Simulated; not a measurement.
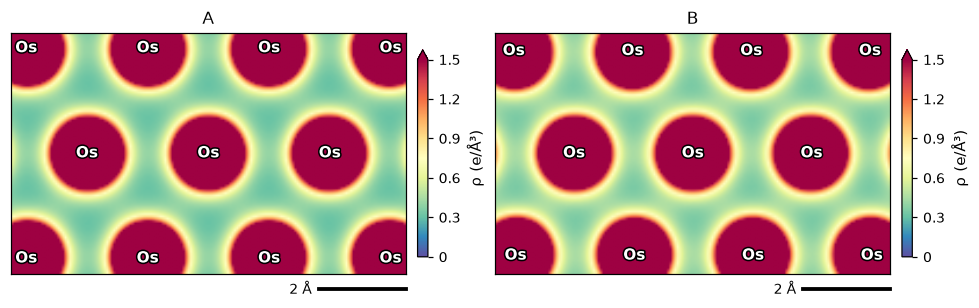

Os. The valence electron density of two cells that differ in size and shape, on the (111) plane of each (indices in the axes of the calculation cell), at one length scale and on one colour scale; one has 14.3 and the other 15.4 Å³ an atom.

Computed without spin polarisation.

All numbers below come from DFT PBEsol, scalar-relativistic, plane waves, PAW.

The larger cell:

```cif
data_structure
_symmetry_space_group_name_H-M 'P 1'
_symmetry_Int_Tables_number 1
_cell_length_a 2.7919
_cell_length_b 2.7919
_cell_length_c 2.7919
_cell_angle_alpha 60.000
_cell_angle_beta 60.000
_cell_angle_gamma 60.000
_cell_volume 15.39
loop_
_atom_site_label
_atom_site_type_symbol
_atom_site_fract_x
_atom_site_fract_y
_atom_site_fract_z
_atom_site_occupancy
Os1 Os 0.00000 0.00000 0.00000 1
```

The smaller cell: a = 2.730 Å, b = 2.730 Å, c = 2.709 Å, α = 60.25°, β = 60.25°, γ = 59.50°.

Which is the denser cell? Describe the effect of the change.

Answer. Panel B is the smaller cell, by 7 % in volume. From the larger cell to the smaller, the shortest Os–Os contact goes from 2.79 to 2.71 Å, and the density at its midpoint from 0.41 to 0.47 e/Å³; the pressure goes from −33 to −9 GPa.

Of two timed runs behind this (PBEsol single point), the shorter needed 4.3 s of wall time and the longer 9.7 s, on one thread of Arm Neoverse V1. Launch command: `dft run input.yaml --threads 1 --pin off --max-ram 2560MiB --backend cpu --events-out ev --progress --plain --runs-dir out`. The hosts were shared with other jobs. The program was a development build.
